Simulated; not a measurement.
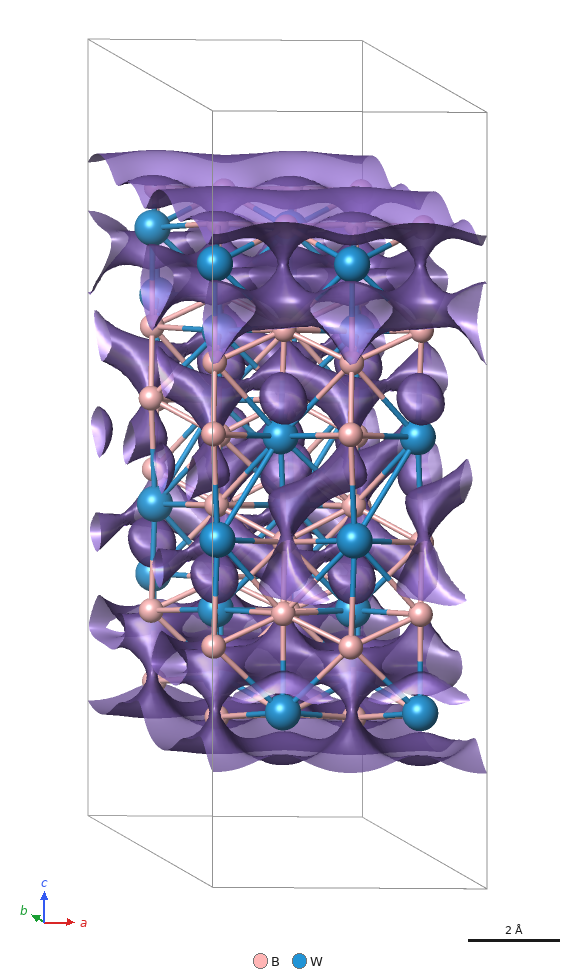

Figure 1: B2W (slab). Isosurface of the valence electron density at 0.3 e/Å³ (purple), seen slightly off an axis. Sticks mark near contacts.

Method: DFT PBE, scalar-relativistic, plane waves, PAW.

In a PAW calculation such maps are meaningful between the atoms, not at the nuclei.

```yaml
crystal:
  lattice:
    - [3.01981, 0.00000, 0.00000]
    - [-1.50991, 4.26253, 0.00000]
    - [0.00000, 0.00000, 26.01416]
  atoms:
    - { symbol: B, position: [0.34903, 0.70113, 0.29118] }
    - { symbol: W, position: [0.63542, 0.27081, 0.30867] }
    - { symbol: B, position: [0.92681, 0.85573, 0.28913] }
    - { symbol: B, position: [0.06455, 0.12772, 0.36944] }
    - { symbol: W, position: [0.34697, 0.71339, 0.38342] }
    - { symbol: B, position: [0.64022, 0.27669, 0.39326] }
    - { symbol: B, position: [0.77687, 0.55778, 0.44640] }
    - { symbol: W, position: [0.09250, 0.12814, 0.46114] }
    - { symbol: B, position: [0.34077, 0.68608, 0.47395] }
    - { symbol: B, position: [0.47674, 0.94895, 0.52605] }
    - { symbol: W, position: [0.72501, 0.50689, 0.53886] }
    - { symbol: B, position: [0.04064, 0.07725, 0.55360] }
    - { symbol: B, position: [0.17730, 0.35833, 0.60674] }
    - { symbol: W, position: [0.47055, 0.92164, 0.61658] }
    - { symbol: B, position: [0.75296, 0.50731, 0.63056] }
    - { symbol: B, position: [0.89070, 0.77929, 0.71087] }
    - { symbol: W, position: [0.18210, 0.36422, 0.69133] }
    - { symbol: B, position: [0.46849, 0.93390, 0.70882] }
```

**How is the density connected at this value?**

At this value the density is joined into sheets; it holds about 95 % of the electrons treated as valence (semicore included). It bridges the shortest B–B (1.65 Å), B–W (2.20 Å), W–W (2.91 Å) and B–B (1.75 Å) contacts, where the density stays above the isovalue. On the grid the lowest density along these lines, outside the cores, is 0.98 e/Å³ (B–B, 1.65 Å), 0.64 e/Å³ (B–W, 2.20 Å), 0.35 e/Å³ (W–W, 2.91 Å) and 0.78 e/Å³ (B–B, 1.75 Å).

**Does the calculation give a band gap?**

It has no gap at the Fermi level in this calculation.

The PBE single point behind this (18 atoms in its input) took 2.3 min of wall time on 4 threads of Arm Neoverse V2, with a peak memory of 2.1 GiB. The command was `dft run input.yaml --threads 4 --pin off --max-ram 10240MiB --backend cpu --events-out ev --progress --plain --runs-dir out`. The host was shared, so the time is rough. The program was a development build.
